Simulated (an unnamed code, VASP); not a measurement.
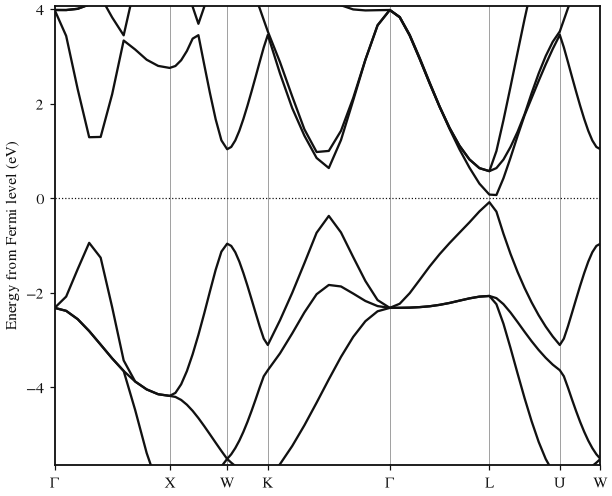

Band structure. Energies are counted from the Fermi level. The path runs straight from each named point to the next.

Which system does the plot belong to?
A. rutile-type MgH₂, space group P4_2/mnm, 6 atoms in the cell (a = 4.473 Å, c = 3.005 Å (tetragonal axes)); PBE
B. rocksalt GeSe, space group Fm-3m, 2 atoms in the primitive cell (cubic a = 5.617 Å); LDA
C. VOCl, space group Pmmn, 6 atoms in the cell (a = 3.30 Å, b = 3.78 Å, c = 7.91 Å, α = 90.00°, β = 90.00°, γ = 90.00°); PBEsol

B. A semiconductor. The gap along this path is 0.15 eV, from the valence-band top at L to the conduction-band bottom between L and U; the smallest direct gap, at L, is only slightly larger at 0.16 eV. At L the lowest conduction band lies only 0.01 eV higher. The top valence level at L is a single band, not degenerate (spin aside). The top valence band spans 4.1 eV and the lowest conduction band 3.9 eV. A face-centred cubic lattice: the path Γ–X–W–K–Γ–L–U–W runs through the special points of its Brillouin zone.

Computed with the unnamed code: LDA, PAW data sets made for the crystal, collinear spin, ferromagnetic start that ends with little or no moment, no spin-orbit coupling, 8×8×8 k mesh, Fermi-Dirac smearing of 0.05 eV.

Spin-orbit coupling is left out, which matters for Se and Ge. LDA, GGA and most meta-GGA functionals understate gaps. The cell is at −3 GPa in this functional. The usual form of GeSe is layered orthorhombic.

Wall times: LDA band structure in the unnamed code (2 atoms), 17 s on one thread of Intel Xeon 6975P-C (Granite Rapids); PBEsol band structure in the unnamed code (6 atoms), 98 s on 4 threads of Arm Neoverse V2. Each time covers all that its run computed. The hosts were shared, and the unnamed code was a development build.
